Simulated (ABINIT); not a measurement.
System: TiPd (space group Pm-3m).

Calculation (ABINIT 10.8.3): plane-wave DFT, no spin polarisation; energies at scaled volumes of the given cell, shape and fractions fixed, counted from the fit's minimum, third-order Birch-Murnaghan fit. All runs: no spin polarisation.

k mesh 8×8×8; occupations Fermi–Dirac; smearing width 0.05 eV; potentials JTH PAW PBE v2.0.

Settings that differ: HCTH407: wave cutoff 599 eV; PBE + D3(BJ): wave cutoff 599 eV; revPBE: wave cutoff 599 eV; PBE: wave cutoff 435 eV; PBEsol: wave cutoff 435 eV.

Describe the result: the energy against volume, with one curve for each functional. The cases: HCTH407; PBE + D3(BJ); revPBE; PBE; PBEsol.

The fitted equilibrium volumes, smallest first, are PBE + D3(BJ) 15.375, PBEsol 15.446, HCTH407 16.007, PBE 16.082, revPBE 16.350 Å³/atom. The fitted bulk moduli, smallest first, are HCTH407 138.1, revPBE 142.4, PBE 152.0, PBE + D3(BJ) 166.0, PBEsol 172.0 GPa.

HCTH407:
```json
{"volume (Å³/atom)": "15.11", "energy (meV/atom)": "23.44"}
{"volume (Å³/atom)": "15.44", "energy (meV/atom)": "9.31"}
{"volume (Å³/atom)": "15.76", "energy (meV/atom)": "1.73"}
{"volume (Å³/atom)": "16.08", "energy (meV/atom)": "0.09"}
{"volume (Å³/atom)": "16.40", "energy (meV/atom)": "4.07"}
{"volume (Å³/atom)": "16.72", "energy (meV/atom)": "12.81"}
{"volume (Å³/atom)": "17.04", "energy (meV/atom)": "26.25"}
```

PBE + D3(BJ):
```json
{"volume (Å³/atom)": "15.11", "energy (meV/atom)": "2.38"}
{"volume (Å³/atom)": "15.44", "energy (meV/atom)": "0.07"}
{"volume (Å³/atom)": "15.76", "energy (meV/atom)": "4.71"}
{"volume (Å³/atom)": "16.08", "energy (meV/atom)": "15.51"}
{"volume (Å³/atom)": "16.40", "energy (meV/atom)": "31.52"}
{"volume (Å³/atom)": "16.72", "energy (meV/atom)": "52.58"}
{"volume (Å³/atom)": "17.04", "energy (meV/atom)": "78.03"}
```

revPBE:
```json
{"volume (Å³/atom)": "15.11", "energy (meV/atom)": "47.79"}
{"volume (Å³/atom)": "15.44", "energy (meV/atom)": "25.13"}
{"volume (Å³/atom)": "15.76", "energy (meV/atom)": "10.20"}
{"volume (Å³/atom)": "16.08", "energy (meV/atom)": "2.14"}
{"volume (Å³/atom)": "16.40", "energy (meV/atom)": "0.02"}
{"volume (Å³/atom)": "16.72", "energy (meV/atom)": "3.59"}
{"volume (Å³/atom)": "17.04", "energy (meV/atom)": "12.16"}
```

PBE:
```json
{"volume (Å³/atom)": "15.11", "energy (meV/atom)": "31.22"}
{"volume (Å³/atom)": "15.44", "energy (meV/atom)": "13.21"}
{"volume (Å³/atom)": "15.76", "energy (meV/atom)": "3.29"}
{"volume (Å³/atom)": "16.08", "energy (meV/atom)": "0.13"}
{"volume (Å³/atom)": "16.40", "energy (meV/atom)": "2.77"}
{"volume (Å³/atom)": "16.72", "energy (meV/atom)": "11.18"}
{"volume (Å³/atom)": "17.04", "energy (meV/atom)": "24.38"}
```

PBEsol:
```json
{"volume (Å³/atom)": "15.11", "energy (meV/atom)": "4.05"}
{"volume (Å³/atom)": "15.44", "energy (meV/atom)": "-0.13"}
{"volume (Å³/atom)": "15.76", "energy (meV/atom)": "3.28"}
{"volume (Å³/atom)": "16.08", "energy (meV/atom)": "12.99"}
{"volume (Å³/atom)": "16.40", "energy (meV/atom)": "28.03"}
{"volume (Å³/atom)": "16.72", "energy (meV/atom)": "48.44"}
{"volume (Å³/atom)": "17.04", "energy (meV/atom)": "73.24"}
```

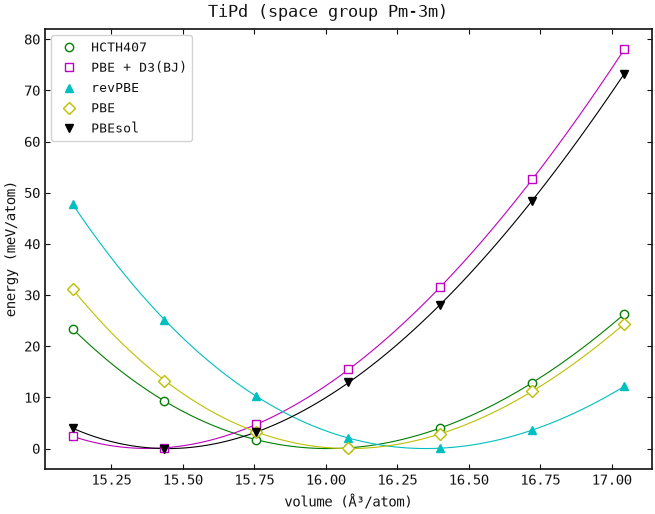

Note: cutoff too low for stress (PBE, PBEsol); pressures at fixed basis lie under the slope of the energies; the cutoff is too low for a sound stress, which is left out (PBE, PBEsol).

Wall time of the runs with 2 atoms in the input: PBE equation of state, 1.7 min; HCTH407 equation of state, 1.9 min; revPBE equation of state, 2.7 min; PBEsol equation of state, 4.9 min; PBE+D3(BJ) equation of state, 5.9 min. They ran on one thread of AMD EPYC 9R45 (Zen 5) or Arm Neoverse V1. Launch command: `abinit run.abi > log 2>&1`. This isn't a like-for-like benchmark. The hosts were shared with other jobs.
